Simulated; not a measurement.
A series of calculations on CoMo$_{2}$S$_{4}$ and related structures

## 1. Relaxation

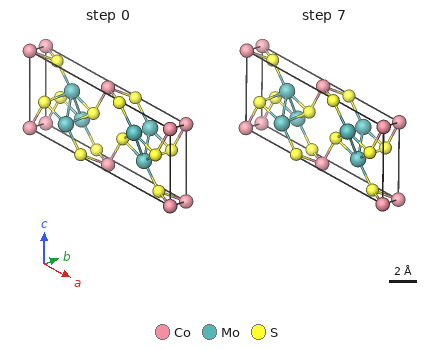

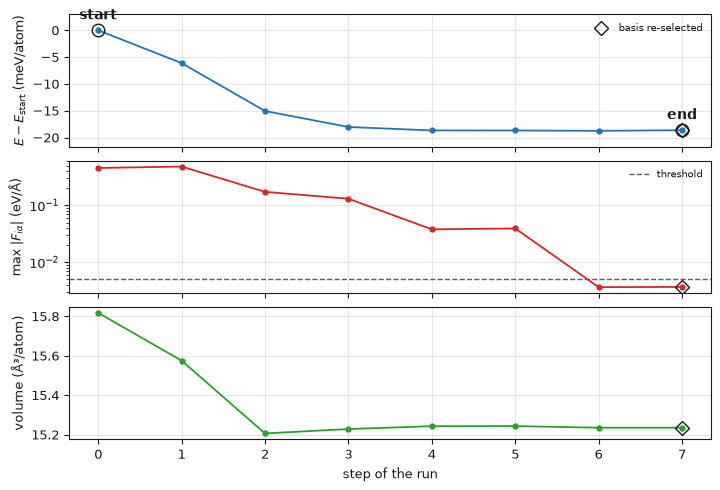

First and last geometry of a relaxation of a crystal of CoMo$_{2}$S$_{4}$ (set up in C2/m), with the history of the run. Style: ball-and-stick. Shown: the conventional cell (2 times the calculation's cell), slightly off an axis. Lengths and directions refer to the drawn axes.

Level of theory: DFT PBE, scalar-relativistic, plane waves, PAW. (plane-wave cutoff 420 eV; k-point mesh 12 × 12 × 8; occupations gaussian; smearing width 0.1 eV; collinear spin; cell and atoms relaxed; force threshold 0.005 eV/Å; at most 80 steps)

### Did the run converge, and what did it change?

It converged. The largest moves relative to the cell, 0.085 Å, are those of S atoms. By element the largest moves are S 0.085 Å, Mo 0.053 Å. Co stays in place. The drawn cell changes as follows: a 12.696 → 12.384 Å (−2.5 %), b 3.277 → 3.203 Å (−2.3 %), c 5.897 → 5.921 Å (+0.4 %), β 115.5° → 114.7°; the volume changes by −3.7 %. Near-neighbour distances that change, for instance: Co–S 2.443 → 2.333 Å, Mo–Mo 2.846 → 2.790 Å, Co–S 2.357 → 2.308 Å, Mo–S 2.502 → 2.548 Å. Bond angles that change, for instance: Mo–S–Mo 81.8° → 77.9°, S–Co–S 95.7° → 93.3°, Co–S–Co 84.3° → 86.7°. The space group stays C2/m (No. 12). After 6 accepted moves (7 points after the start) the energy has fallen by 18.6 meV per atom. Largest force component: 0.46 eV/Å at the start, 0.0037 eV/Å at the end. Pressure: −0.61 GPa at the start and 0.00 GPa at the end. At 1 point the geometry stayed and the basis and grid were re-selected for the new cell (energy shift of 0.1 meV per atom at most each time). The program noted that the starting moments weren't kept. The run took of the order of 40 core-minutes on a shared host.

| step | E − E(0), meV/atom | largest force component, eV/Å | pressure, GPa | volume, Å³/atom | note |
| --- | --- | --- | --- | --- | --- |
| 0 | 0.00 | 0.4586 | -0.61 | 15.818 |  |
| 1 | -6.11 | 0.4856 | -1.00 | 15.575 |  |
| 2 | -15.05 | 0.1740 | 0.40 | 15.206 |  |
| 3 | -18.02 | 0.1314 | 0.01 | 15.229 |  |
| 4 | -18.66 | 0.0380 | -0.04 | 15.243 |  |
| 5 | -18.67 | 0.0394 | -0.10 | 15.244 |  |
| 6 | -18.74 | 0.0036 | 0.00 | 15.235 |  |
| 7 | -18.62 | 0.0037 | 0.00 | 15.235 | same geometry, new basis |

## 2. Relaxation

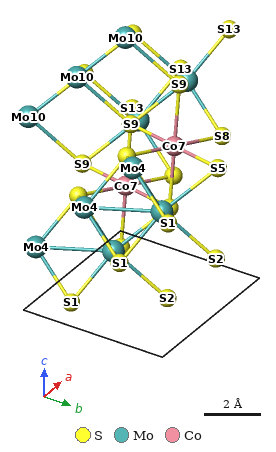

This is the input geometry for a relaxation of a slab of composition CoMo₄S₈ (cut from the C2/m phase). A ball-and-stick model of the 2 × 1 repeat of the cell, outlined in the plane, without the vacuum, seen from a free direction.

Case: (1 0 0) slab, atoms relaxed. The slab is the (1 0 0) face of CoMo2S4.

Computed with DFT PBE, scalar-relativistic, plane waves, PAW.

Input
```yaml
crystal:
  lattice:
    - [3.2026045142, 0.0, 0.0]
    - [0.0, 5.9205341724, 0.0]
    - [0.0, 0.0, 24.0455289154]
  atoms:
    - { symbol: S, position: [0.0, 0.3425556224, 0.3119082981] }
    - { symbol: S, position: [0.5, 0.8611261672, 0.3278111986] }
    - { symbol: Mo, position: [0.5, 0.4731459115, 0.3779589013] }
    - { symbol: Mo, position: [0.0, 0.0894094422, 0.388128726] }
    - { symbol: S, position: [0.0, 0.7014291865, 0.4382764288] }
    - { symbol: S, position: [0.5, 0.2199997312, 0.4541793293] }
    - { symbol: Co, position: [0.5, 0.5625553537, 0.5] }
    - { symbol: S, position: [0.5, 0.9051109761, 0.5458206707] }
    - { symbol: S, position: [0.0, 0.4236815208, 0.5617235712] }
    - { symbol: Mo, position: [0.0, 0.0357012652, 0.611871274] }
    - { symbol: Mo, position: [0.5, 0.6519647958, 0.6220410987] }
    - { symbol: S, position: [0.5, 0.2639845402, 0.6721888014] }
    - { symbol: S, position: [0.0, 0.7825550849, 0.6880917019] }
basis:
  ecutwfc: 420
kpoints:
  mp_grid: { grid: [11, 6, 1] }
hamiltonian:
  xc: pbe
scf:
  occupations: { method: gaussian, width: 0.1 }
output:
  forces: true
  eigenvalues: true
relax:
  adjacent_minimum: "off"
  f_tol: 0.02
  max_steps: 60
efield:
  axis: 3
  dipole_correction: true
```

**What does the optimiser find from here?**

The largest moves relative to the layer's centre, 0.11 Å, are those of S1 and S13. S1 goes at 76° to the normal (−c side). By element the largest moves are S 0.11 Å, Mo 0.05 Å. Co stays in place. The cell doesn't change. Near-neighbour distances that change, for instance: Mo10–S12 2.548 → 2.469 Å, Mo4–S5 2.594 → 2.650 Å, Mo11–S12 2.594 → 2.555 Å, Mo10–S13 2.368 → 2.406 Å. Among the angles between lasting bonds that change: Mo3–S2–Mo4 101.8° → 105.2°, Mo4–S2–Mo4 77.9° → 80.9°. Over 5 geometry steps the energy falls by 0.170 eV per cell of the calculation. Largest force component: 0.86 eV/Å at the start, 0.0051 eV/Å at the end.

The end point in the same view:

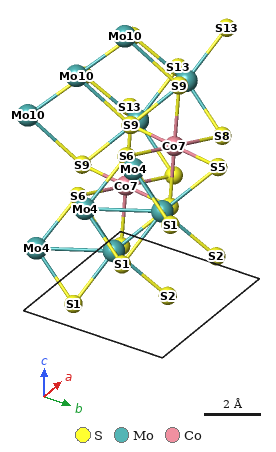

Limits of the set-up: the cell has an odd number of electrons but was run without spin polarisation.

## 3. A change

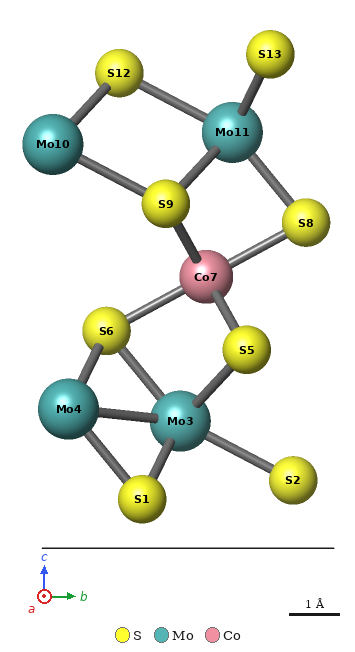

The starting point is a (1 0 0) slab of CoMo$_{2}$S$_{4}$ as cut from the relaxed bulk. Style: ball-and-stick. Shown: the 2 × 1 repeat of the cell, outlined in the plane, without the vacuum, along the a axis.

All numbers below come from an electronic-structure code, DFT PBE, scalar-relativistic, plane waves, PAW. Settings: plane-wave cutoff 420 eV; occupations gaussian; smearing width 0.1 eV; no spin polarisation. The k-mesh is chosen for each cell (11×6×6, 11×6×1).

Now this is done to it. The atoms of the slab are relaxed at the bulk's in-plane cell.

Input

The input is the one shown above.

> What is the effect?

The slab isn't stoichiometric; relaxing it gains 0.074 J/m². The top spacing, between the S and S planes, goes from 0.38 to 0.51 Å (+33.3 %), the bottom one (S to S) from 0.38 to 0.51 Å (+33.3 %). The work function of the top face goes from 5.63 to 5.61 eV. The cell doesn't change. The largest moves relative to the layer's centre, 0.11 Å, are those of S1 and S13. S1 goes at 76° to the normal (−c side). By element the largest moves are S 0.11 Å, Mo 0.05 Å. Co stays in place. Among the bonded contacts that change: Mo–S 2.548 → 2.469 to 2.563 Å, Mo–S 2.594 → 2.555 to 2.650 Å, Mo–S 2.368 → 2.365 to 2.406 Å, Co–S 2.333 → 2.307 Å.

Drawn alike, the variant:

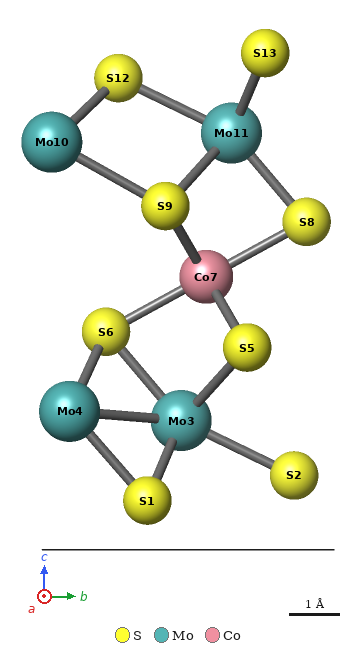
